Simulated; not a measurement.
# CdTe: a failed or faulty run and its cure

System: CdTe (F-43m, 2 atoms in the cell).
Method of run 1: DFT, PBE, plane waves, PAW, Ueff = 4 eV on Cd f.

The structure derives from a Materials Project entry. Text and figures count atoms from 1; the logs count them from 0 in places.

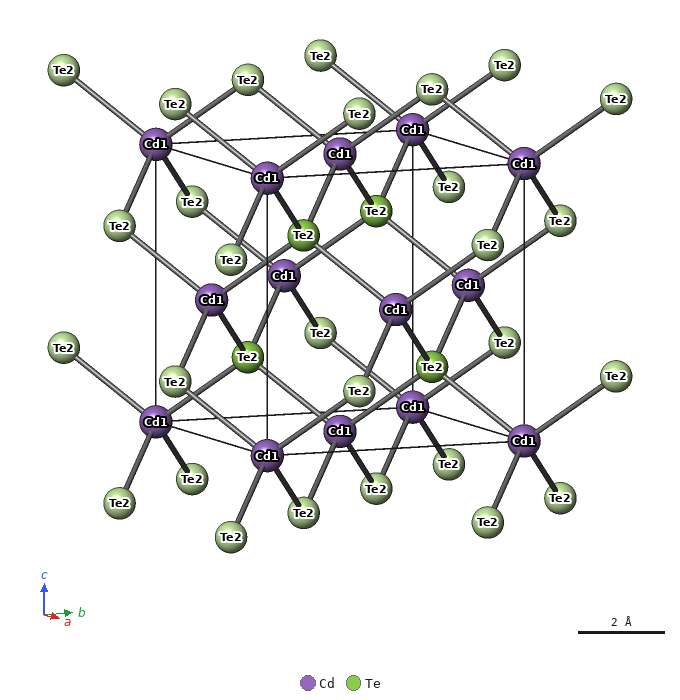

Fig. 1: The starting structure (ball-and-stick view of the cell 4 times as large as that of the calculation, set on its symmetry axes, seen slightly off an axis; neighbours outside the cell are drawn fainter; atoms are numbered from 1 in the order of the input). Near neighbours in the crystal (not all of them lie inside the picture): Cd has 4 Te at 2.84 Å; Te has 4 Cd at 2.84 Å.

**Input, run 1**
```yaml
crystal:
  lattice:
    - [0.0, 3.28211356, 3.28211356]
    - [3.28211356, 0.0, 3.28211356]
    - [3.28211356, 3.28211356, 0.0]
  atoms:
    - { symbol: Cd, position: [0.0, 0.0, 0.0] }
    - { symbol: Te, position: [0.75, 0.75, 0.75] }
basis:
  ecutwfc: 420
kpoints:
  mp_grid: { grid: [8, 8, 8] }
hamiltonian:
  xc: pbe
  hubbard: { sites: [{ species: Cd, l: f, u_eff: 4.0 }] }
scf:
  occupations: { method: gaussian, width: 0.02 }
  max_iter: 100
output:
  forces: true
  eigenvalues: true
  stress: true
relax:
  adjacent_minimum: "off"
  f_tol: 0.005
  max_steps: 80
  cell: { stress_tol: 0.05 }
```

Launched with:
```bash
dft run input.yaml --threads 4 --pin off --max-ram 8192MiB --backend cpu --events-out ev --progress --plain --runs-dir out
```

Hardware: 4 threads of Intel Xeon (Granite Rapids), 32 GiB of memory available, shared host.

**Output (run 1)**
```
Error: inconsistent input (hamiltonian.hubbard.sites[].l, hamiltonian.hubbard.sites[].shell): the file of Cd doesn't list 4f, and it can't be added: PBE doesn't bind the shell 4f of the free atom, whose level lies at +1.10 eV. Type an atom or ion with it (hamiltonian.pseudopotentials.projection_atoms), take another file or name another shell
```

**Diagnose this run and give a change of the input that cures it.**

This input holds a deliberate fault: a U on a shell that isn't there (`hamiltonian.hubbard`). The program refused the input: “inconsistent input (hamiltonian.hubbard.sites[].l, hamiltonian.hubbard.sites[].shell): the file of Cd doesn't list 4f, and it can't be added: PBE doesn't bind the shell 4f of the free atom, whose level lies at +1.10 eV …”

A run of the same system that converges differs from this input as follows (lines with − go, lines with + come):
```diff
-  hubbard: { sites: [{ species: Cd, l: f, u_eff: 4.0 }] }
-  max_iter: 100
```

**Output, shortened to warnings, some set-up lines, iterations and results (run 2)**
```
Basis set: ecut = 420 eV, 1411 PW (Γ), exchange–correlation on 64×64×64 points (8 copies of the dense FFT grid, shifted against one another)
Symmetry: 24 space group operations
k-points: 29 of 512 (time reversal used)
Initial density: superposition of atomic densities (neutral atoms: chi_scale 0, normalization atom), corrected by the library's trained network
[...]
SCF iter   1: F=—  HF=-15235.334477 eV  |F-HF|=—  |Δ(HF+E_count)|=         —  Δρ=1.47e-3  dr2=3.86e-3  ethr=1.77e-3  ⟨swp⟩=6.2  Hψ=3043  notcnv=0
SCF iter   2: F=—  HF=-15235.333668 eV  |F-HF|=—  |Δ(HF+E_count)|=   8.09e-4  Δρ=5.46e-4  dr2=2.19e-4  ethr=1.07e-5  ⟨swp⟩=2.7  Hψ=1282  notcnv=0
SCF iter   3: F=—  HF=-15235.333726 eV  |F-HF|=—  |Δ(HF+E_count)|=   5.81e-5  Δρ=2.04e-4  dr2=3.13e-5  ethr=6.07e-7  ⟨swp⟩=3.0  Hψ=1227  notcnv=0
SCF iter   4: F=—  HF=-15235.333757 eV  |F-HF|=—  |Δ(HF+E_count)|=   3.06e-5  Δρ=8.92e-5  dr2=8.38e-6  ethr=8.70e-8  ⟨swp⟩=2.2  Hψ=952  notcnv=0
SCF iter   5: F=—  HF=-15235.333770 eV  |F-HF|=—  |Δ(HF+E_count)|=   1.37e-5  Δρ=2.51e-5  dr2=5.52e-7  ethr=2.33e-8  ⟨swp⟩=2.0  Hψ=899  notcnv=0
[... 20 lines ...]
SCF iter   5: F=—  HF=-15235.338693 eV  |F-HF|=—  |Δ(HF+E_count)|=   7.91e-7  Δρ=8.99e-7  dr2=2.17e-10  ethr=6.28e-12  ⟨swp⟩=2.1  Hψ=1018  notcnv=0
SCF iter   6: F=—  HF=-15235.338693 eV  |F-HF|=—  |Δ(HF+E_count)|=   2.24e-8  Δρ=1.69e-7  dr2=2.36e-11  ethr=1.00e-12  ⟨swp⟩=2.0  Hψ=899  notcnv=0
SCF iter   7: F=-15235.338693 eV  HF=-15235.338693 eV  |F-HF|=1.09e-11  |Δ(HF+E_count)|=  3.95e-10  Δρ=2.57e-8  dr2=7.09e-13  ethr=1.00e-12  ⟨swp⟩=6.1  Hψ=2683  notcnv=0
SCF 4 converged in 7 iterations: F = -15235.338693 eV  dr2 = 7.09e-13
relax step   4: F+E_penalty+E_count = -15235.33869301 eV  Δ(F+E_penalty+E_count) = -3.704e-4 eV  max|allowed force component| = 4.568e-17 eV/Å  Δτ_max = 0.0000 Å  P = -0.015 …
basis re-selected at this cell: Δ(F+E_penalty+E_count) = -3.704e-4 eV, ΔP = -0.002 GPa vs the last step (what re-selecting the basis moved, of the pressure what is left beyond the Pulay correction that the steps carried, after the strain that the cell walked since its last selection, with what the …
SCF converged after 7 iterations
Free energy (F): -15235.338693 eV
Harris-Foulkes:  -15235.338693 eV  (|F-HF|=1.09e-11)
Internal energy: -15235.338693 eV  (E = F + TS)
E sigma→0 (E₀):  -15235.338693 eV
Fermi energy:    6.888134 eV
--- Per-component energies (eV) ---
  E_band       = -815.319578
  E_kinetic    = 684.544702
  E_local      = -5556.605275  (includes V_loc(G=0)·N_el)
  E_nonlocal   = -276.744589
  E_hartree    = 2789.682119
  E_xc         = -300.454994
  E_vxc        = -324.980601  (∫ρ·V_xc dr)
  E_paw        = -8746.041096  (= ΣΔE_a)
  E_vpaw       = -920.897840  (= ΣTr[D̂ρ^β])
  E_aug_tail   = -0.000160  (compensation charges beyond the density's cutoff)
  E_ewald      = -3829.719400
  E_smearing   = -0.000000  (= −TS)
  E_closure    = 0.000000  (closes the sum)
  Σ components = -15235.338693   (vs F -15235.338693, Δ=0.00e0)
--- Forces (eV/Å), atoms counted from 1 ---
  atom   1  Cd     0.00000000     0.00000000     0.00000000
  atom   2  Te     0.00000000    -0.00000000    -0.00000000
  max |Σ_I F_I| component: 6.59e-17 eV/Å
--- Stress (GPa, compression-positive) ---
       -0.015347      -0.000000      -0.000000
       -0.000000      -0.015347       0.000000
       -0.000000       0.000000      -0.015347
  P = ⅓ Tr σ = -0.0153 GPa (-0.153 kbar)
--- Relaxed structure (3 steps of the walk, 3 accepted, 1 SCFs on fresh bases) ---
  F+E_penalty+E_count = -15235.33869301 eV   max|allowed force component| = 4.568e-17 eV/Å   (the final SCF, on the basis selected at the relaxed cell)
  cell:  # Å, volume = 72.5051 Å³
    - [1.5286116098686771e-33, 3.3096311679591706, 3.3096311679591706]
    - [3.3096311679591706, 1.1209818472370297e-33, 3.3096311679591706]
    - [3.3096311679591706, 3.3096311679591706, 3.872482745000648e-33]
  atoms:
    - { symbol: Cd, position: [8.459637219737956e-34, -1.031782342985381e-33, -8.06844012287146e-34] }
    - { symbol: Te, position: [0.75, 0.75, 0.75] }
```

**The two runs side by side**

```tsv
quantity	run 1	run 2
outcome	refused	converged
free energy per atom (eV)	–	−7617.6693
gap on the mesh (eV)	–	0.58
pressure (GPa)	–	−0.02
volume per atom (Å³)	–	36.25
largest force (eV/Å)	–	0.000
SCF iterations	–	22
irreducible k-points	–	29
```
